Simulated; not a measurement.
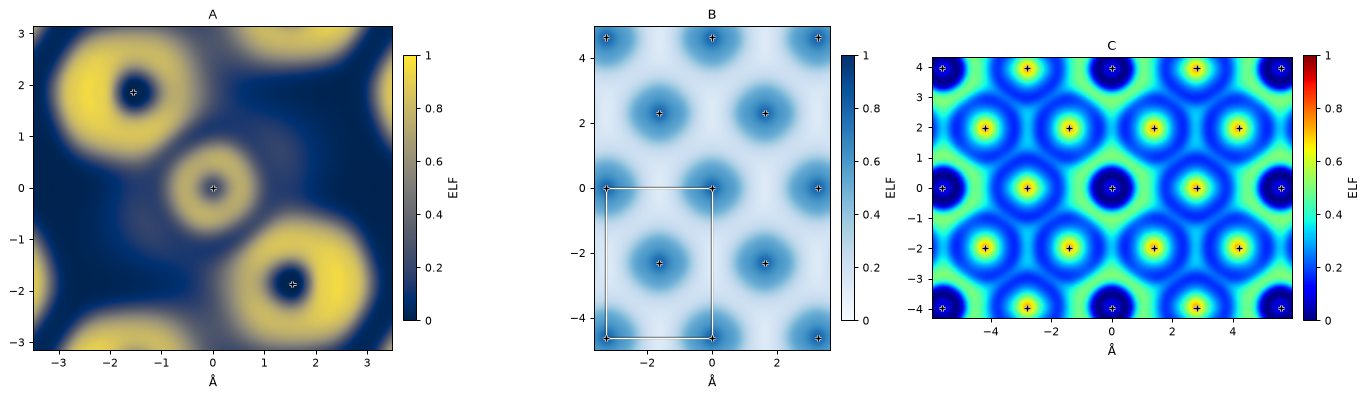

The ELF of 3 systems, each on a plane through atoms (crosses mark nuclei in the plane).

All numbers below come from DFT r2SCAN, scalar-relativistic, plane waves, PAW.

System 1: Au, the (011̄) plane of the conventional cell. Space group Im-3m; a cell that goes back to a database of computed crystals (as listed there, or changed since), not necessarily the ambient phase; computed without spin polarisation.

```
Au
1.0
     3.27538    0.00000    0.00000
     0.00000    3.27538    0.00000
     0.00000    0.00000    3.27538
Au
2
Cartesian
  0.0000 0.0000 0.0000
  1.6377 1.6377 1.6377
```

System 2: AlNi3, the (011) plane of the conventional cell. Space group Fm-3m; a cell that goes back to a database of computed crystals (as listed there, or changed since), not necessarily the ambient phase; the program warned that a starting moment wasn't kept; spin-polarised, but the moments vanished.

```xyz
16
Lattice="5.6038 0.0000 0.0000 0.0000 5.6038 0.0000 0.0000 0.0000 5.6038" Properties=species:S:1:pos:R:3 pbc="T T T"
Al    2.8019    0.0000    0.0000
Al    0.0000    2.8019    0.0000
Al    0.0000    0.0000    2.8019
Al    2.8019    2.8019    2.8019
Ni    1.4009    1.4009    1.4009
Ni    4.2028    4.2028    1.4009
Ni    4.2028    1.4009    4.2028
Ni    1.4009    4.2028    4.2028
Ni    0.0000    0.0000    0.0000
Ni    2.8019    2.8019    0.0000
Ni    2.8019    0.0000    2.8019
Ni    0.0000    2.8019    2.8019
Ni    4.2028    1.4009    1.4009
Ni    1.4009    4.2028    1.4009
Ni    1.4009    1.4009    4.2028
Ni    4.2028    4.2028    4.2028
```

System 3: MoS2, the (110) plane of the conventional cell. Space group P-3m1; a cell that goes back to a database of computed crystals (as listed there, or changed since), not necessarily the ambient phase; computed without spin polarisation.

```xyz
3
Lattice="3.2262 0.0000 0.0000 -1.6131 2.7940 0.0000 0.0000 0.0000 6.2738" Properties=species:S:1:pos:R:3 pbc="T T T"
Mo    0.0000    0.0000    3.1369
S     0.0000    1.8627    1.5898
S     1.6131    0.9313    4.6840
```

Q: Match each panel to its system.

A: Panel A is system 3, MoS2: the plane holds Mo and S. Mo–S (2.42 Å): the ELF peaks at about 0.85 in the valence shell of S, 0.8 Å from its nucleus, and is about 0.40 at the midpoint. Panel B is system 1, Au: the plane holds Au. Au–Au (2.84 Å): the ELF is about 0.20 at the midpoint: no shared electron pair shows on this line. Panel C is system 2, AlNi3: the plane holds Al and Ni. Al–Ni (2.43 Å): the ELF is about 0.40 at the midpoint.

Wall-clock times: r2SCAN single point (3 atoms), 72 s; r2SCAN cell relaxation (2 runs), 40 s to 3.6 min each. They ran on one thread of various Arm Neoverse and Intel Xeon processors. Launch command: `dft run input.yaml --threads 1 --pin off --max-ram 2560MiB --backend cpu --events-out ev --progress --plain --runs-dir out`. This isn't a like-for-like benchmark. The hosts were shared, and the program was a development build.
